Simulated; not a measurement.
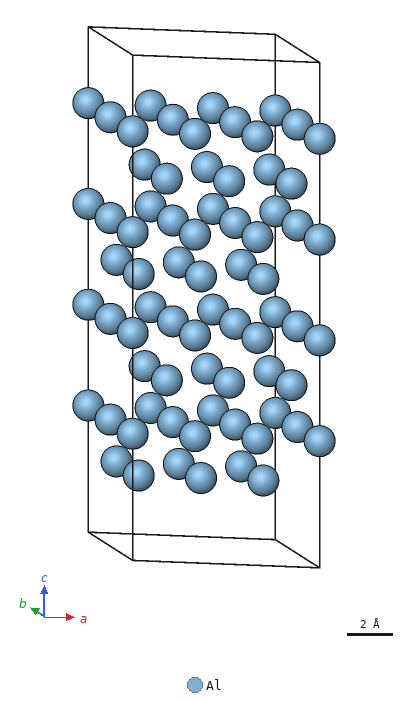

Fig. 1: The input geometry (spheres-only view of the 3 × 2 repeat of the cell, with the vacuum cut short, seen slightly off an axis). An atom can appear more than once, as a periodic image.

Al: geometry relaxation

The run: geometry relaxation of Al (slab, 8 atoms in the cell). Method and program: DFT LDA, scalar-relativistic, plane waves, PAW, PAW set soft_1, no spin polarisation.

The structure derives from a Materials Project entry. The input holds or restrains some coordinates. Forces given for the steps count only the free coordinates.

### Log
```
Warning: [file] the record states the generating functional pbe (its physics header spells it `PBE`), which answers neither for hamiltonian.xc's functional nor for the lda family's — results may be inconsistent (PPs are generated against a specific XC)
Engine: dft, aarch64-unknown-linux-gnu
Pseudopotentials: kind: paw
Pseudopotential: Al, paw, valence charge 3, recommended cutoff 420 eV (normal), [file]
Functional definition: SPW92
  exchange = slater_x
  correlation = pw_c
Crystal: 8 atoms, lattice volume = 207.041 Å³
Basis set: ecut = 420 eV, 4085 PW (Γ)
Bands: 20, of which v1, the nominal top of the filled ones, is band 12 counted from 1 (11 counted from 0)
Symmetry: 6 space group operations
Space group: P3m1 (ITA 156), of the structure as read, at distance tolerance 5.9e-5 Å
k-points: 19 of 144 (time reversal used)
Non-local potential: Al, projectors of the file, l = 0: 2, l = 1: 2, l = 2: 1
PAW form: soft (Blöchl's): semilocal exchange-correlation on the pseudo side does not see the compensation charge
PAW frozen core: Al, regenerated for the run's functional, and the local potential with it (the file was generated under x = pbe(κ = 0.804, μ = 0.2195149727645171), c = pbe(β = 0.06672455060314922))
PAW one-centre angular grid: Al, 110 points (default); XC on 64 Gauss nodes
Initial density: superposition of atomic densities (neutral atoms: chi_scale 0, normalization atom)
Initial wavefunctions: pseudopotential atomic-orbital guess
Functional: x = slater, c = lda
SCF iter   1: F=—  HF=-4103.211024 eV  |F-HF|=—  |Δ(HF+E_count)|=         —  Δρ=1.99e-2  dr2=1.28e1  ethr=3.10e-3  p=0.000 e·Å  D=3.86e-14 V/Å  ΔV_dip=-0.00 eV  dr2_dipole=2.98e-8  V_vac-E_F(+/−)=7.24/7.24 eV  ⟨swp⟩=9.9  Hψ=2895  notcnv=0  defer=1
efield: sawtooth ramp at fractional position 0.9800 (placed from the atoms, in the widest stretch of the axis that holds none; the zero of the levels goes with the place), width 0.0400; the density the first Hamiltonian is built on has a dipole p = 0.000 e·Å; the dipole correction subtracts the counter field D = 3.86e-14 V/Å, which shifts the + side's vacuum level by -0.00 eV against the − side's; the planar-averaged density in the ramp window peaks in size at 2.6e-8 e/Å³
preconditioner: auto → LDOS  [metal: Δε(μ)=0.050 eV  Ē_g=7.228 eV  σ=0.100 eV  W_gap=0.27  n_scr=18 (ndim 8)  ℏωp=12.6 eV  f_vac=0.298  D(μ)=2.95/eV (n_scr^D=14)  β→1.0]
SCF iter   2: F=—  HF=-4102.216769 eV  |F-HF|=—  |Δ(HF+E_count)|=   9.94e-1  Δρ=8.27e-3  dr2=1.75e0  ethr=3.10e-3  p=-0.003 e·Å  D=-2.86e-3 V/Å  ΔV_dip=0.09 eV  dr2_dipole=1.75e-1  V_vac-E_F(+/−)=3.93/3.84 eV  ⟨swp⟩=4.1  Hψ=986  notcnv=0  defer=38
SCF iter   3: F=—  HF=-4102.131714 eV  |F-HF|=—  |Δ(HF+E_count)|=   8.51e-2  Δρ=2.40e-3  dr2=2.20e-1  ethr=3.10e-3  p=0.004 e·Å  D=3.34e-3 V/Å  ΔV_dip=-0.10 eV  dr2_dipole=1.49e-1  V_vac-E_F(+/−)=4.57/4.67 eV  ⟨swp⟩=3.1  Hψ=633  notcnv=0  defer=40
SCF iter   4: F=—  HF=-4102.115010 eV  |F-HF|=—  |Δ(HF+E_count)|=   1.67e-2  Δρ=5.19e-4  dr2=3.37e-3  ethr=9.16e-4  p=0.001 e·Å  D=9.75e-4 V/Å  ΔV_dip=-0.03 eV  dr2_dipole=6.56e-5  V_vac-E_F(+/−)=4.42/4.45 eV  ⟨swp⟩=2.1  Hψ=539  notcnv=0  defer=40
SCF iter   5: F=—  HF=-4102.114500 eV  |F-HF|=—  |Δ(HF+E_count)|=   5.10e-4  Δρ=1.43e-4  dr2=2.53e-4  ethr=1.40e-5  p=0.001 e·Å  D=9.16e-4 V/Å  ΔV_dip=-0.03 eV  dr2_dipole=1.77e-4  V_vac-E_F(+/−)=4.32/4.35 eV  ⟨swp⟩=2.3  Hψ=587  notcnv=0  defer=40
SCF iter   6: F=—  HF=-4102.114520 eV  |F-HF|=—  |Δ(HF+E_count)|=   2.01e-5  Δρ=3.89e-5  dr2=3.68e-5  ethr=1.06e-6  p=0.001 e·Å  D=8.79e-4 V/Å  ΔV_dip=-0.03 eV  dr2_dipole=7.02e-6  V_vac-E_F(+/−)=4.31/4.34 eV  ⟨swp⟩=2.4  Hψ=514  notcnv=0  defer=40
SCF iter   7: F=-4102.114518 eV  HF=-4102.114519 eV  |F-HF|=9.08e-7  |Δ(HF+E_count)|=   1.34e-6  Δρ=8.34e-6  dr2=1.16e-6  ethr=9.38e-8  p=0.001 e·Å  D=9.07e-4 V/Å  ΔV_dip=-0.03 eV  dr2_dipole=2.14e-8  V_vac-E_F(+/−)=4.31/4.34 eV  ⟨swp⟩=18.1  Hψ=2662  notcnv=0
SCF 1 converged in 7 iterations: F = -4102.114518 eV  dr2 = 1.16e-6
  greatest PAW one-centre occupation: 0.475 electrons in one spin orbital (limit 2), on the Al atom at site 7 (counted from 0), in its partial waves of l = 0
relax step   1: F+E_penalty+E_count = -4102.11451787 eV  Δ(F+E_penalty+E_count) = +0.000e0 eV  max|allowed force component| = 1.294e-1 eV/Å  Δτ_max = 0.0000 Å  (7 SCF iters, dr2 threshold 2.25e-5 eV, accepted)
Initial density: handed on by an earlier stage of this run
Initial wavefunctions: those handed on with the density
iter 1 solved again at ethr=2.63e-4 eV; its pass at ethr=3.10e-3 eV (dr2=6.31e-2 eV) is discarded
SCF iter   1: F=—  HF=-4102.121266 eV  |F-HF|=—  |Δ(HF+E_count)|=         —  Δρ=9.95e-4  dr2=5.53e-2  ethr=2.63e-4  p=0.001 e·Å  D=9.07e-4 V/Å  ΔV_dip=-0.03 eV  dr2_dipole=1.89e-2  V_vac-E_F(+/−)=4.30/4.33 eV  ⟨swp⟩=1.2  Hψ=1359  notcnv=0  defer=38
efield: sawtooth ramp at fractional position 0.9800 (handed on by an earlier solve), width 0.0400; the density the first Hamiltonian is built on has a dipole p = 0.001 e·Å; the dipole correction subtracts the counter field D = 9.07e-4 V/Å, which shifts the + side's vacuum level by -0.03 eV against the − side's; the planar-averaged density in the ramp window peaks in size at 2.1e-6 e/Å³
preconditioner: auto → LDOS  [insulator: Δε(μ)=0.161 eV  Ē_g=7.000 eV  σ=0.100 eV  W_gap=0.75  n_scr=18 (ndim 8)  ℏωp=12.6 eV  f_vac=0.308  D(μ)=1.76/eV (n_scr^D=10)  ε∞_Penn≈4.3  β→1.0]
SCF iter   2: F=—  HF=-4102.120092 eV  |F-HF|=—  |Δ(HF+E_count)|=   1.17e-3  Δρ=7.53e-4  dr2=4.17e-2  ethr=2.30e-4  p=-0.001 e·Å  D=-6.10e-4 V/Å  ΔV_dip=0.02 eV  dr2_dipole=1.37e-2  V_vac-E_F(+/−)=4.36/4.34 eV  ⟨swp⟩=2.1  Hψ=424  notcnv=0  defer=38
SCF iter   3: F=—  HF=-4102.118648 eV  |F-HF|=—  |Δ(HF+E_count)|=   1.44e-3  Δρ=9.60e-5  dr2=2.57e-4  ethr=1.74e-4  p=0.001 e·Å  D=9.74e-4 V/Å  ΔV_dip=-0.03 eV  dr2_dipole=8.84e-5  V_vac-E_F(+/−)=4.31/4.34 eV  ⟨swp⟩=1.5  Hψ=376  notcnv=0  defer=38
SCF iter   4: F=—  HF=-4102.118513 eV  |F-HF|=—  |Δ(HF+E_count)|=   1.36e-4  Δρ=3.82e-5  dr2=7.53e-5  ethr=1.07e-6  p=0.002 e·Å  D=1.32e-3 V/Å  ΔV_dip=-0.04 eV  dr2_dipole=2.99e-5  V_vac-E_F(+/−)=4.30/4.34 eV  ⟨swp⟩=2.3  Hψ=629  notcnv=0  defer=38
SCF iter   5: F=—  HF=-4102.118510 eV  |F-HF|=—  |Δ(HF+E_count)|=   3.00e-6  Δρ=1.18e-5  dr2=3.83e-6  ethr=3.14e-7  p=0.001 e·Å  D=1.29e-3 V/Å  ΔV_dip=-0.04 eV  dr2_dipole=5.10e-7  V_vac-E_F(+/−)=4.30/4.33 eV  ⟨swp⟩=1.1  Hψ=354  notcnv=0  defer=38
SCF iter   6: F=-4102.118510 eV  HF=-4102.118510 eV  |F-HF|=2.30e-7  |Δ(HF+E_count)|=   3.36e-7  Δρ=3.45e-6  dr2=2.06e-7  ethr=4.36e-9  p=0.001 e·Å  D=1.27e-3 V/Å  ΔV_dip=-0.04 eV  dr2_dipole=5.17e-8  V_vac-E_F(+/−)=4.30/4.33 eV  ⟨swp⟩=13.6  Hψ=2384  notcnv=0
SCF 2 converged in 6 iterations: F = -4102.118510 eV  dr2 = 2.06e-7
relax step   2: F+E_penalty+E_count = -4102.11850991 eV  Δ(F+E_penalty+E_count) = -3.992e-3 eV  max|allowed force component| = 1.905e-2 eV/Å  Δτ_max = 0.0544 Å  (6 SCF iters, dr2 threshold 1.05e-6 eV, accepted)
iter 1 solved again at ethr=8.56e-10 eV; its pass at ethr=3.10e-3 eV (dr2=2.05e-7 eV) is discarded
SCF iter   1: F=—  HF=-4102.118510 eV  |F-HF|=—  |Δ(HF+E_count)|=         —  Δρ=3.45e-6  dr2=2.06e-7  ethr=8.56e-10  p=0.001 e·Å  D=1.27e-3 V/Å  ΔV_dip=-0.04 eV  dr2_dipole=5.21e-8  V_vac-E_F(+/−)=4.30/4.33 eV  ⟨swp⟩=1.0  Hψ=1216  notcnv=0
efield: sawtooth ramp at fractional position 0.9800 (handed on by an earlier solve), width 0.0400; the density the first Hamiltonian is built on has a dipole p = 0.001 e·Å; the dipole correction subtracts the counter field D = 1.27e-3 V/Å, which shifts the + side's vacuum level by -0.04 eV against the − side's; the planar-averaged density in the ramp window peaks in size at 2.8e-6 e/Å³
preconditioner: auto → LDOS  [insulator: Δε(μ)=0.144 eV  Ē_g=7.001 eV  σ=0.100 eV  W_gap=0.69  n_scr=18 (ndim 8)  ℏωp=12.6 eV  f_vac=0.309  D(μ)=1.98/eV (n_scr^D=12)  ε∞_Penn≈4.3  β→1.0]
SCF iter   2: F=—  HF=-4102.118510 eV  |F-HF|=—  |Δ(HF+E_count)|=   1.09e-9  Δρ=3.27e-6  dr2=1.98e-7  ethr=8.56e-10  p=0.001 e·Å  D=1.27e-3 V/Å  ΔV_dip=-0.04 eV  dr2_dipole=6.16e-10  V_vac-E_F(+/−)=4.30/4.33 eV  ⟨swp⟩=2.0  Hψ=496  notcnv=0
SCF iter   3: F=-4102.118510 eV  HF=-4102.118510 eV  |F-HF|=5.78e-9  |Δ(HF+E_count)|=   1.94e-8  Δρ=3.32e-7  dr2=3.96e-9  ethr=4.17e-10  p=0.001 e·Å  D=1.27e-3 V/Å  ΔV_dip=-0.04 eV  dr2_dipole=2.17e-9  V_vac-E_F(+/−)=4.30/4.33 eV  ⟨swp⟩=4.1  Hψ=1526  notcnv=0
SCF 3 converged in 3 iterations: F = -4102.118510 eV  dr2 = 3.96e-9
relax step   3: F+E_penalty+E_count = -4102.11851012 eV  Δ(F+E_penalty+E_count) = -2.037e-7 eV  max|allowed force component| = 1.878e-2 eV/Å  Δτ_max = 0.0000 Å  (3 SCF iters, accepted)
```

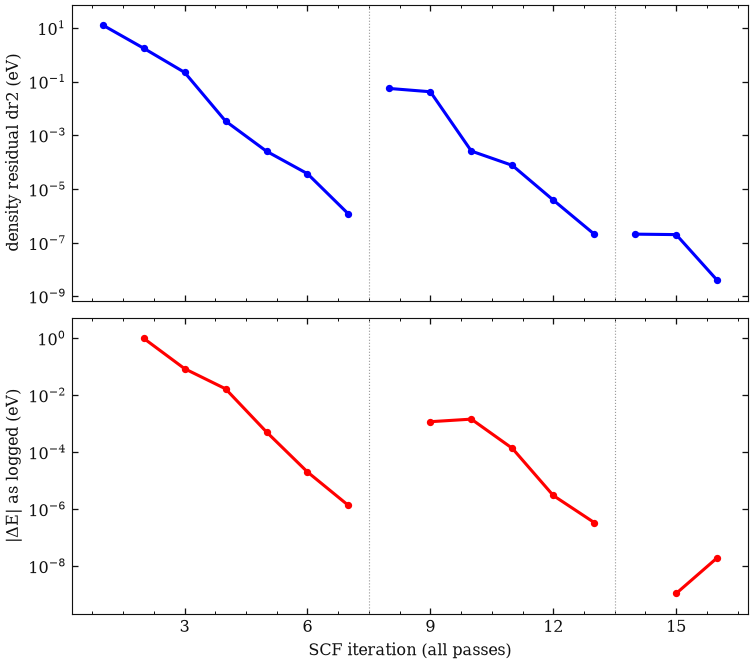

Fig. 2: Convergence of the self-consistent field: density residual dr2 and size of the energy change against the SCF iteration. The dotted lines part the SCF passes of the relaxation: geometry steps, rejected trials and re-solves on a re-selected basis. The passes take 7, 6 and 3 iterations.

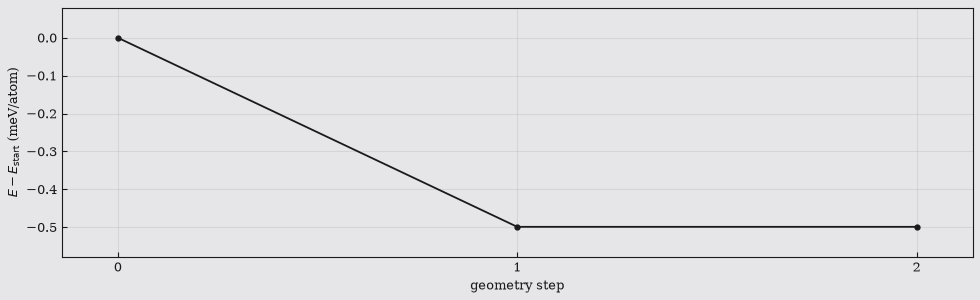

Fig. 3: Progress of the restrained relaxation, step by step (the first geometry is step 0 here and step 1 in the log).

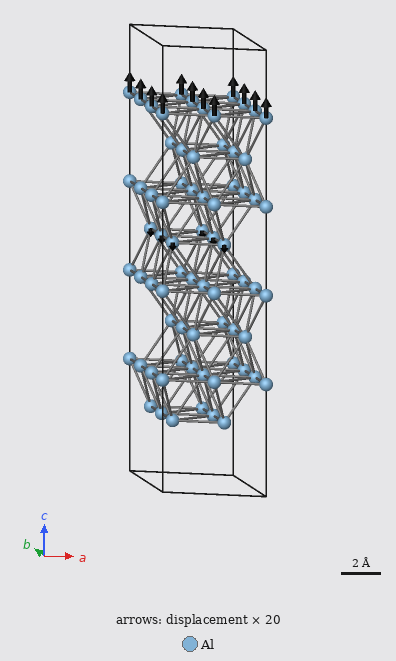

Fig. 4: The starting structure with the displacements as black arrows, magnified 20 times (ball-and-stick view of the 2 × 3 repeat of the cell, with the vacuum cut short, seen slightly off an axis). Al8 moves most: 0.054 Å. The lattice vectors keep their values. Distances before and after: Al7–Al8 2.826 → 2.870 Å, Al4–Al5 2.826 → 2.808 Å, Al5–Al6 2.826 → 2.836 Å. Over 2 geometry steps the energy falls by 0.5 meV per atom. Largest force component: 0.13 eV/Å at the start, 0.019 eV/Å at the end. (Atoms are counted from 1 in the order of the input.)

```
SCF converged after 3 iterations
Free energy (F): -4102.118510 eV
Harris-Foulkes:  -4102.118510 eV  (|F-HF|=5.78e-9)
Internal energy: -4102.108630 eV  (E = F + TS)
E sigma→0 (E₀):  -4102.113570 eV
Entropy (-TS):   -0.009880 eV (-1.235 meV/atom)
Fermi energy:    3.319056 eV
Dipole field:    D = 0.001332 V/Å  (p = 0.001524 e·Å, saw-weighted, corrected)
Work function:   Φ+ = 4.2954 eV   Φ− = 4.3357 eV
Levels:          The Fermi level and band energies are counted from a zero that moves with the ramp; work functions are not
--- Per-component energies (eV) ---
  E_band       = -23.418664
  E_kinetic    = 181.029417
  E_local      = -5645.067405  (includes V_loc(G=0)·N_el)
  E_nonlocal   = 86.275884
  E_hartree    = 2810.302477
  E_xc         = -298.851292
  E_vxc        = -235.407724  (∫ρ·V_xc dr)
  E_paw        = -3561.889628  (= ΣΔE_a)
  E_vpaw       = -30.852725  (= ΣTr[D̂ρ^β])
  E_aug_tail   = -0.000038  (compensation charges beyond the density's cutoff)
  E_efield     = 0.000001  (sawtooth field / dipole correction)
  E_vefield    = -0.000091  (∫n·V_field dr)
  E_ewald      = 2325.646222
  E_core_change = 0.445733  (= ΣΔE_core)
  E_smearing   = -0.009880  (= −TS)
  E_closure    = 0.000000  (closes the sum)
  Σ components = -4102.118510   (vs F -4102.118510, Δ=0.00e0)
--- Forces (eV/Å), atoms counted from 1 ---
  atom   1  Al     0.00000000    -0.00000000    -0.04638916
  atom   2  Al     0.00000000     0.00000000     0.01887046
  atom   3  Al    -0.00000000     0.00000000     0.01446374
  atom   4  Al    -0.00000000     0.00000000     0.00029195
  atom   5  Al     0.00000000    -0.00000000     0.01656393
  atom   6  Al    -0.00000000    -0.00000000    -0.01452403
  atom   7  Al    -0.00000000     0.00000000     0.01877729
  atom   8  Al     0.00000000    -0.00000000    -0.00793065
  max |Σ_I F_I| component: 1.24e-4 eV/Å
--- Band table (eV; the first three rows and the last of 19) ---
  k-point 0: bands = ["-7.8554", "-7.5444", "-7.0724", "-6.3878", "-5.5657", "-4.5499", "-3.3785", "-2.0017", "-0.6574", "0.9737", "2.6087", "4.2720", "5.7888", "6.9846", "7.4595", "8.7992", "8.8192", "10.9712", "10.9731", "13.4475"]
  k-point 1: bands = ["-7.6831", "-7.3724", "-6.9009", "-6.2170", "-5.3957", "-4.3809", "-3.2105", "-1.8334", "-0.4967", "1.1349", "2.7679", "4.4289", "5.9457", "7.1445", "7.6265", "8.9476", "8.9756", "11.0635", "11.0841", "11.7974"]
  k-point 2: bands = ["-7.1676", "-6.8578", "-6.3879", "-5.7060", "-4.8874", "-3.8755", "-2.7082", "-1.3315", "-0.0149", "1.6155", "3.2392", "4.8866", "6.3925", "7.5766", "8.0927", "8.6407", "8.8226", "9.2409", "9.4403", "9.6003"]
  k-point 18: bands = ["0.0655", "0.2004", "0.2014", "0.3443", "0.4752", "0.4952", "0.7249", "0.8877", "0.9119", "1.3100", "1.4453", "1.5883", "2.3897", "2.4878", "2.7683", "3.0298", "3.5244", "3.5844", "4.6671", "4.6897"]
--- Relaxed structure (3 steps of the walk, 3 accepted, 0 SCFs on fresh bases) ---
  F+E_penalty+E_count = -4102.11851012 eV   max|allowed force component| = 1.878e-2 eV/Å
  atoms:
    - { symbol: Al, position: [0.33333333333333337, 0.6666666666666669, 0.23191591450000004] }
    - { symbol: Al, position: [0.0, 0.0, 0.3085113675000001] }
    - { symbol: Al, position: [0.6666666666666667, 0.33333333333333337, 0.38510682050000006] }
    - { symbol: Al, position: [0.0, 0.0, 0.46170227350000004] }
    - { symbol: Al, position: [0.33333333333333337, 0.6666666666666669, 0.537566238024603] }
    - { symbol: Al, position: [-3.8821578017744637e-19, 8.42868668770437e-34, 0.614567137060837] }
    - { symbol: Al, position: [0.6666666666666667, 0.33333333333333337, 0.6915127952673829] }
    - { symbol: Al, position: [2.1464588375455945e-18, 0.0, 0.7698867857267575] }
```

### Trajectory as extended XYZ (Å, eV, eV/Å), 3 frames, from step=1 to step=3
```
8
Lattice="2.8144 0.0000 0.0000 -1.4072 2.4373 0.0000 0.0000 0.0000 30.1834" Properties=species:S:1:pos:R:3:forces:R:3 step=1 energy=-4102.11452
Al    0.0000    1.6249    7.0000    0.0000   0.0000  -0.0496
Al    0.0000    0.0000    9.3119    0.0000   0.0000   0.0180
Al    1.4072    0.8124   11.6238    0.0000   0.0000   0.0099
Al    0.0000    0.0000   13.9357    0.0000   0.0000   0.0702
Al    0.0000    1.6249   16.2476    0.0000   0.0000  -0.0814
Al    0.0000    0.0000   18.5595    0.0000   0.0000   0.0029
Al    1.4072    0.8124   20.8714    0.0000   0.0000  -0.0994
Al    0.0000    0.0000   23.1834    0.0000   0.0000   0.1294
8
Lattice="2.8144 0.0000 0.0000 -1.4072 2.4373 0.0000 0.0000 0.0000 30.1834" Properties=species:S:1:pos:R:3:forces:R:3 step=2 energy=-4102.11851
Al    0.0000    1.6249    7.0000    0.0000   0.0000  -0.0464
Al    0.0000    0.0000    9.3119    0.0000   0.0000   0.0190
Al    1.4072    0.8124   11.6238    0.0000   0.0000   0.0144
Al    0.0000    0.0000   13.9357    0.0000   0.0000   0.0003
Al    0.0000    1.6249   16.2256    0.0000   0.0000   0.0166
Al    0.0000    0.0000   18.5497    0.0000   0.0000  -0.0147
Al    1.4072    0.8124   20.8722    0.0000   0.0000   0.0191
Al    0.0000    0.0000   23.2378    0.0000   0.0000  -0.0081
8
Lattice="2.8144 0.0000 0.0000 -1.4072 2.4373 0.0000 0.0000 0.0000 30.1834" Properties=species:S:1:pos:R:3:forces:R:3 step=3 energy=-4102.11851
Al    0.0000    1.6249    7.0000    0.0000   0.0000  -0.0464
Al    0.0000    0.0000    9.3119    0.0000   0.0000   0.0189
Al    1.4072    0.8124   11.6238    0.0000   0.0000   0.0145
Al    0.0000    0.0000   13.9357    0.0000   0.0000   0.0003
Al    0.0000    1.6249   16.2256    0.0000   0.0000   0.0166
Al    0.0000    0.0000   18.5497    0.0000   0.0000  -0.0145
Al    1.4072    0.8124   20.8722    0.0000   0.0000   0.0188
Al    0.0000    0.0000   23.2378    0.0000   0.0000  -0.0079
```

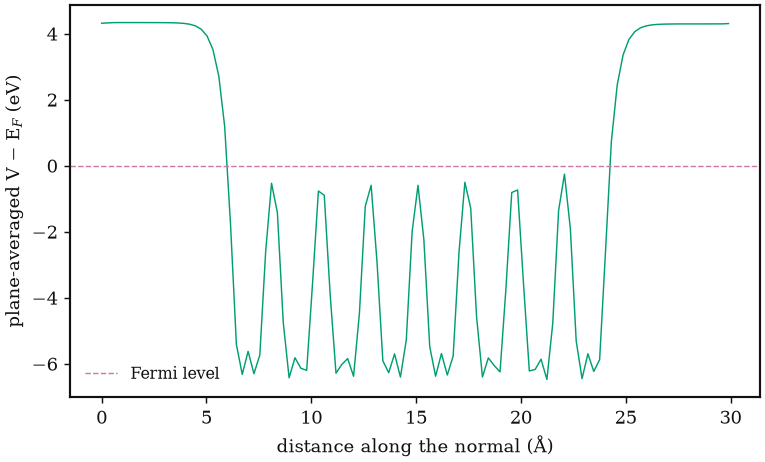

Fig. 5: Plane average of the electrostatic potential energy of an electron across the cell, from the Fermi level. The vacuum level lies 4.30 eV above the Fermi level on the upper side and 4.34 eV on the lower.

This output came from the following input.

### Input
```yaml
crystal:
  lattice:
    - [2.8143536328, 0.0, 0.0]
    - [-1.4071768164, 2.4373017412, 0.0]
    - [0.0, 0.0, 30.1833533786]
  atoms:
    - { symbol: Al, position: [0.3333333333, 0.6666666667, 0.2319159145] }
    - { symbol: Al, position: [0.0, 0.0, 0.3085113675] }
    - { symbol: Al, position: [0.6666666667, 0.3333333333, 0.3851068205] }
    - { symbol: Al, position: [0.0, 0.0, 0.4617022735] }
    - { symbol: Al, position: [0.3333333333, 0.6666666667, 0.5382977265] }
    - { symbol: Al, position: [0.0, 0.0, 0.6148931795] }
    - { symbol: Al, position: [0.6666666667, 0.3333333333, 0.6914886325] }
    - { symbol: Al, position: [0.0, 0.0, 0.7680840855] }
basis:
  ecutwfc: 420
kpoints:
  mp_grid: { grid: [12, 12, 1] }
hamiltonian:
  xc: lda
  pseudopotentials: { kind: paw, paw: { folder: soft_1 } }
scf:
  occupations: { method: gaussian, width: 0.1 }
output:
  forces: true
  eigenvalues: true
relax:
  adjacent_minimum: "off"
  f_tol: 0.03
  max_steps: 50
  constraints: [{ sites: [0, 1, 2, 3] }]
efield:
  axis: 3
  dipole_correction: true
  ramp_width: 0.04
```

Launched with:
```bash
dft run input.yaml --threads 1 --pin off --max-ram 3072MiB --backend cpu --events-out ev --progress --plain --runs-dir out
```

### Key numbers

| quantity | value |
| --- | --- |
| outcome | converged under the restraints of the input |
| electrons treated | 24 |
| free energy | −4102.1185 eV |
| work function, top face | 4.30 eV |
| work function, bottom face | 4.34 eV |
| Fermi energy | 3.319 eV |
| gap on the k-point mesh | none (metallic) |
| final volume | 207.04 Å³ |
| work function (upper face) | 4.30 eV |
| largest force (length of the vector) at the end, held atoms and coordinates included | 0.046 eV/Å |
| hardware | 1 thread of Arm Neoverse V1, 24 GiB of memory available, shared host |
| wall time | 25 s |
| peak memory | 0.35 GiB |

The program warns: the PAW datasets were made with another functional.
